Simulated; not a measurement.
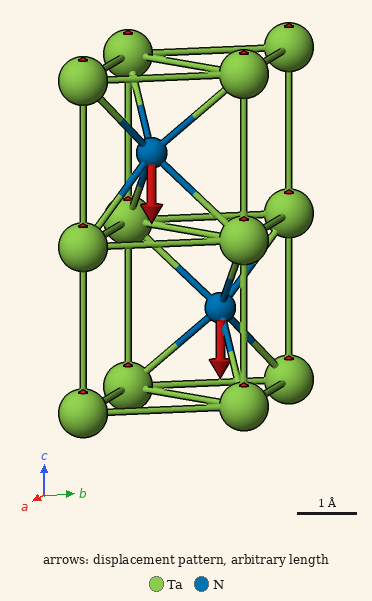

Normal modes of a crystal of TaN relaxed at 15 GPa, space group P6₃/mmc (No. 194), at the zone centre. The optical levels lie at 158 (×2), 276, 456 (×2), 539 (×2), 553, 615 cm⁻¹. One mode is drawn. The red arrows give the relative displacements of the atoms. Style: ball-and-stick. Shown: the cell of the calculation, slightly off an axis.

Level of theory: DFT PBEsol, scalar-relativistic, plane waves, PAW. (plane-wave cutoff 420 eV; k-point mesh 18 × 18 × 8; occupations fermi dirac; smearing width 0.15 eV; target pressure 15 GPa; no spin polarisation)

The frequencies depend somewhat on the k-mesh and the smearing.

### To which level does it belong?

The level at 553 cm⁻¹. This is the A₂u mode, optical level 5 of 6, counted from below, infrared-active by symmetry. The N sublattice moves against the Ta sublattice, along c; the kinetic energy is shared as N 93 %, Ta 7 %. The crystal is a metal, so free carriers screen the infrared response.

Cost: the PBEsol phonon run behind this took 4.8 min (wall time) on one thread of Intel Xeon Platinum 8259CL (Skylake/Cascade Lake), with a peak memory of 2.1 GiB. The host was shared, so the time is rough. The program was a development build.
